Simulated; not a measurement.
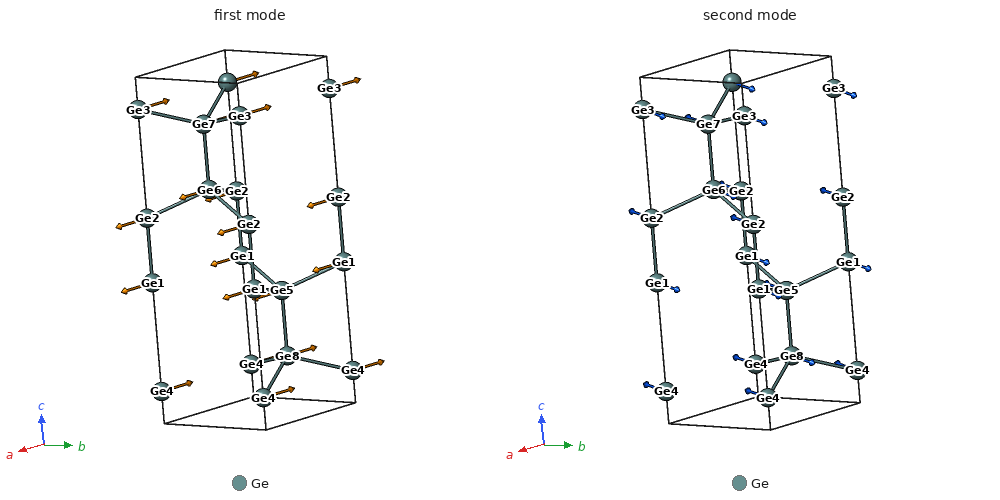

The system is Ge (P6_3/mmc, No. 194; 8 atoms in the cell); the picture shows the reference structure; its two panels give the patterns of the first and the second mode as arrows. 
- The energy is mapped over two normal modes frozen in (zone-centre modes of the 8-atom cell of this scan).
- The first coordinate is: amplitude of mode 4 (48 cm⁻¹), largest displacement; the second: amplitude of mode 24 (277 cm⁻¹), largest displacement.
- Nothing is relaxed (the cell and all other modes fixed).
- The grid has 11 × 11 points; 36 points were computed and 85 follow by symmetry.
- Points are written as (first, second).
- Energies: eV per cell, counted from the lowest grid point.
- Method: DFT PBE, scalar-relativistic, plane waves, PAW. Settings: cutoff 420 eV, k-mesh 12×12×4 in the order of the run's cell vectors, gaussian smearing 0.15 eV, no spin polarisation.

Its coordinates:

```xyz
8
Lattice="4.0659 0.0000 0.0000 -2.0329 3.5211 0.0000 0.0000 0.0000 13.3363" Properties=species:S:1:pos:R:3 pbc="T T T"
Ge    0.0000    0.0000    5.4249
Ge    0.0000    0.0000    7.9115
Ge    0.0000    0.0000   12.0931
Ge    0.0000    0.0000    1.2433
Ge    0.0000    2.3474    4.5904
Ge    2.0329    1.1737    8.7459
Ge    2.0329    1.1737   11.2586
Ge    0.0000    2.3474    2.0778
```

Range: amplitude of mode 4 (48 cm⁻¹), largest displacement from −0.515 to 0.515 Å; amplitude of mode 24 (277 cm⁻¹), largest displacement from −0.086 to 0.086 Å.

> What will the energy surface look like?

The lowest grid point is at (0.000 Å, 0.000 Å). It is the only kind of minimum in the scanned range. The highest grid point, (−0.515 Å, −0.086 Å), lies 1.22 eV above the lowest.

```tsv
second ↓, first →	−0.515	−0.412	−0.309	−0.206	−0.103	0.000	0.103	0.206	0.309	0.412	0.515
0.086	1.22	0.99	0.82	0.69	0.62	0.60	0.62	0.69	0.82	0.99	1.22
0.069	1.01	0.78	0.60	0.48	0.41	0.38	0.41	0.48	0.60	0.78	1.01
0.052	0.85	0.62	0.44	0.31	0.24	0.22	0.24	0.31	0.44	0.62	0.85
0.034	0.74	0.50	0.32	0.19	0.12	0.10	0.12	0.19	0.32	0.50	0.74
0.017	0.67	0.43	0.25	0.12	0.05	0.02	0.05	0.12	0.25	0.43	0.67
0.000	0.64	0.41	0.23	0.10	0.02	0.00	0.02	0.10	0.23	0.41	0.64
−0.017	0.67	0.43	0.25	0.12	0.05	0.02	0.05	0.12	0.25	0.43	0.67
−0.034	0.74	0.50	0.32	0.19	0.12	0.10	0.12	0.19	0.32	0.50	0.74
−0.052	0.85	0.62	0.44	0.31	0.24	0.22	0.24	0.31	0.44	0.62	0.85
−0.069	1.01	0.78	0.60	0.48	0.41	0.38	0.41	0.48	0.60	0.78	1.01
−0.086	1.22	0.99	0.82	0.69	0.62	0.60	0.62	0.69	0.82	0.99	1.22
```

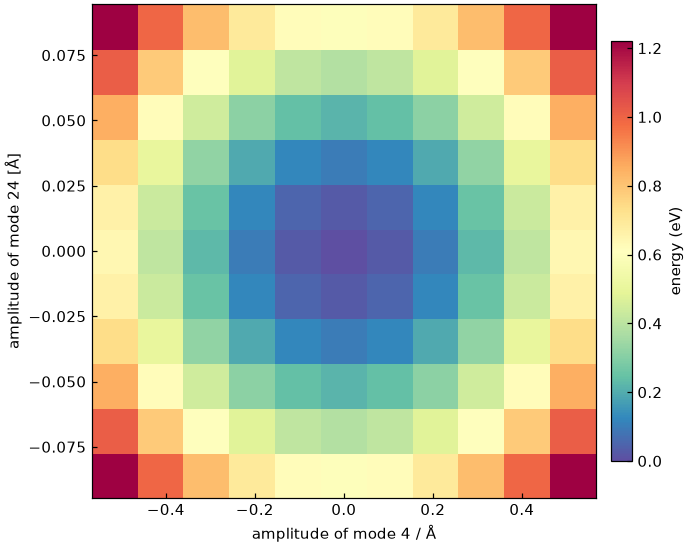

The picture shows one coloured cell a grid point.

The whole map (36 points run) took 15 min on 4 threads of Intel(R) Xeon(R) Platinum 8488C (Sapphire Rapids), with other jobs on the host.
